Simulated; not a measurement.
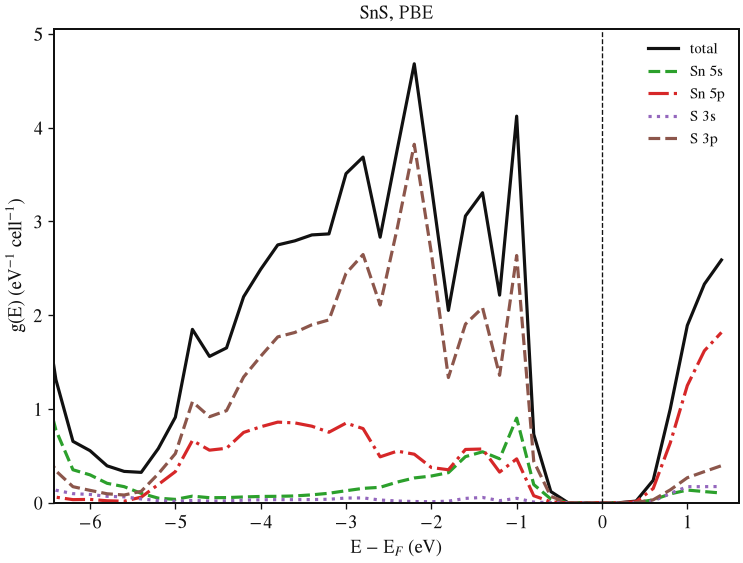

Density of states of SnS, space group Cmcm (No. 63), 4 atoms in the cell. Level of theory: DFT, PBE, PAW with the program's default frozen-core files, scalar-relativistic, no spin polarisation, 7×7×7 k mesh. Energies are counted from the Fermi level. The partial curves are projected on Löwdin-orthogonalised atomic shells.

There is a gap; over the k points computed it is 0.65 eV. By projected weight, the top eV of the valence band is S 3p (65 %), Sn 5s (20 %) and Sn 5p (15 %); the bottom eV of the conduction band is Sn 5p (70 %) and S 3p (15 %).

The atoms aren't at rest in this cell (largest force 0.4 eV/Å), so the relaxed material can differ.

The run behind this (4 atoms in its input) took 43 s of wall time on one thread (processor not recorded). The program was a development build.
